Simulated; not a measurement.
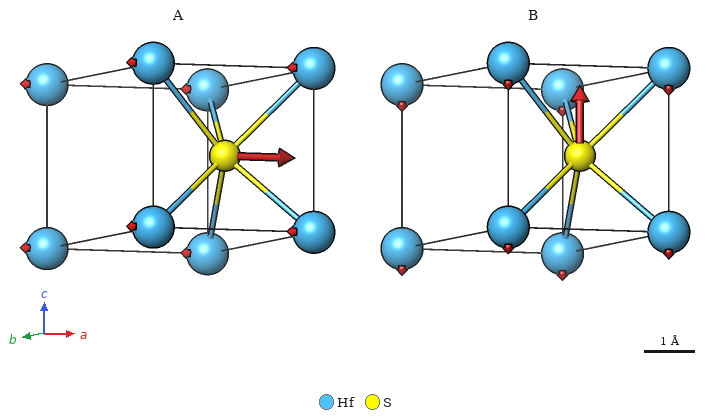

Modes of crystalline HfS relaxed at 5 GPa, space group P-6m2 (No. 187), at the zone centre (one member of each degenerate set). The red arrows give the relative displacements of the atoms. Style: ball-and-stick. Shown: the cell of the calculation, from a free direction.

Method: DFT PBEsol, scalar-relativistic, plane waves, PAW.

The frequencies depend somewhat on the k-mesh and the smearing.

> Give the symmetry species and the selection rules of each.

A is E′, infrared- and Raman-active by symmetry (335 cm⁻¹). B is A₂″, infrared-active by symmetry (332 cm⁻¹). In a metal the free carriers screen the infrared response.

Time and hardware: the PBEsol phonon run behind this took 97 s (wall time) on one thread of Arm Neoverse V1, with a peak memory of 0.86 GiB. The host was shared with other jobs. The program was a development build.
